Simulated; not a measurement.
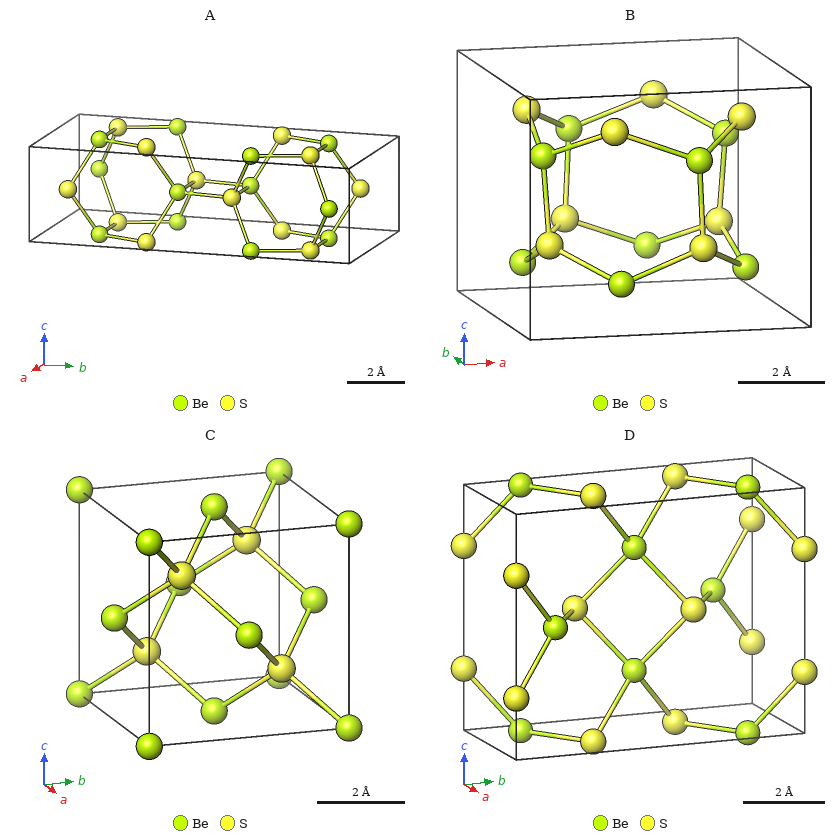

Four structures of BeS, each relaxed to rest (conventional cells in solid outline, small ones repeated, each panel with its own scale). Method: DFT PBE, scalar-relativistic, plane waves, PAW, without spin polarisation.

Question: Give the type and space group of each panel.

Answer: A: 16 atoms a cell on a primitive orthorhombic lattice, Pbam; B: 16 atoms a cell on a body-centred tetragonal lattice, I4cm; C: zinc blende (sphalerite type), F-43m; D: 12 atoms a cell on a primitive orthorhombic lattice, Pccm.

Question: Rank them by energy, lowest first.

Answer: C, then A (+34 meV/atom), B (+95 meV/atom) and D (+301 meV/atom), energies at zero smearing.

Question: Collect the results in a table.

Answer:
| panel | structure | E − E(lowest) (meV/atom) | volume (Å³/atom) | gap (eV) |
| --- | --- | --- | --- | --- |
| C | F-43m | 0 | 14.5 | 4.15 |
| A | Pbam | 34 | 14.8 | 3.72 |
| B | I4cm | 95 | 16.2 | 4.04 |
| D | Pccm | 301 | 14.3 | 2.53 |

Some of these may be structure types tried for this composition rather than known phases, and the most stable form need not be among them. Gaps are taken on the k-mesh, the band path or extra points of each run.

Wall-clock times: PBE single point (32 atoms), 4.5 s on 4 threads; PBE cell relaxation (3 runs, 8 to 16 atoms), 43 to 44 s each on one thread. They ran on various Arm Neoverse and Intel Xeon processors. This isn't a like-for-like benchmark. The hosts were shared, so the times are rough. The program was a development build.
